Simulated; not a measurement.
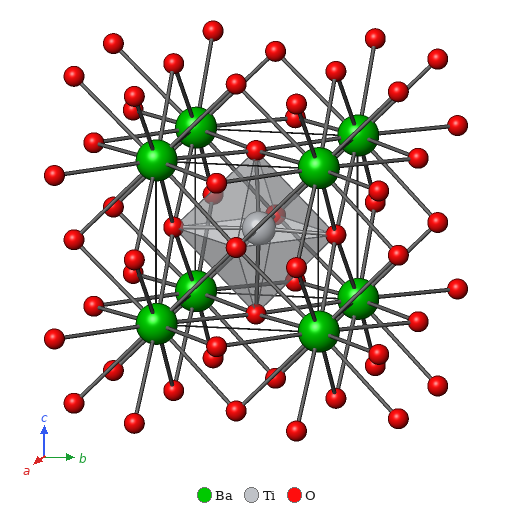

System: BaTiO₃, space group Amm2 (No. 38). The picture shows the cell.

The given structure:
```xyz
5
Lattice="3.9951 0.0000 0.0000 0.0000 2.8425 2.8480 0.0000 -2.8425 2.8480" Properties=species:S:1:pos:R:3 pbc="T T T"
Ba    0.0000    0.0000    0.0251
Ti    1.9976    0.0000    2.9253
O     0.0000    0.0000    2.8179
O     1.9976   -1.4004    4.2251
O     1.9976    1.4004    4.2251
```

How it was computed, with an electronic-structure code: one atom of a crystal moved over a plane, all else fixed, by plane-wave density functional theory with PAW datasets, free energies less that of the undisturbed cell. Level: r2SCAN+U, no spin polarisation.

| setting | value |
| --- | --- |
| wave cutoff | 500 eV |
| k mesh | 6×6×6 |
| occupations | Gaussian |
| smearing width | 0.05 eV |
| k shift | (0, 0, 0) (mesh steps) |
| start | relaxed |
| moved atom | 3 |
| direction 1 | (0, 1, 0) (Cartesian unit vector) |
| direction 2 | (0, 0, 1) (Cartesian unit vector) |

Predict the map of the energy change over displacement d2 and displacement d1. The grid: displacement d2 −0.45, −0.225, 0, 0.225, 0.45 Å; displacement d1 −0.45, −0.225, 0, 0.225, 0.45 Å.

At the origin the energy is lower than all eight neighbouring grid points, so a minimum lies at or close to the given structure. The energy change is least, 0.00 eV/cell, at displacement d2 of 0 Å and displacement d1 of 0 Å, and largest, 1.30 eV/cell, at displacement d2 of −0.45 Å and displacement d1 of −0.45 Å (and at equivalent points).

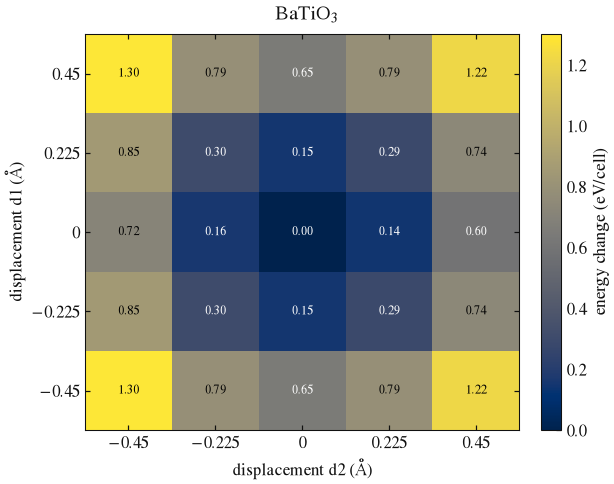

Timing: 15 of the runs behind this (r2SCAN+U single point; inputs of 5 atoms) took 5.1 to 63 s of wall time each (median 8.2 s), on 1 to 2 threads of AMD EPYC 9R45 (Zen 5) or Intel Xeon at 2.5 GHz (Skylake/Cascade Lake). Launch command of the longest: `dft run input.yaml --threads 1 --pin off --max-ram 2560MiB --backend cpu --events-out ev --progress --plain --runs-dir out`. The hosts were shared with other jobs. The program was a development build.
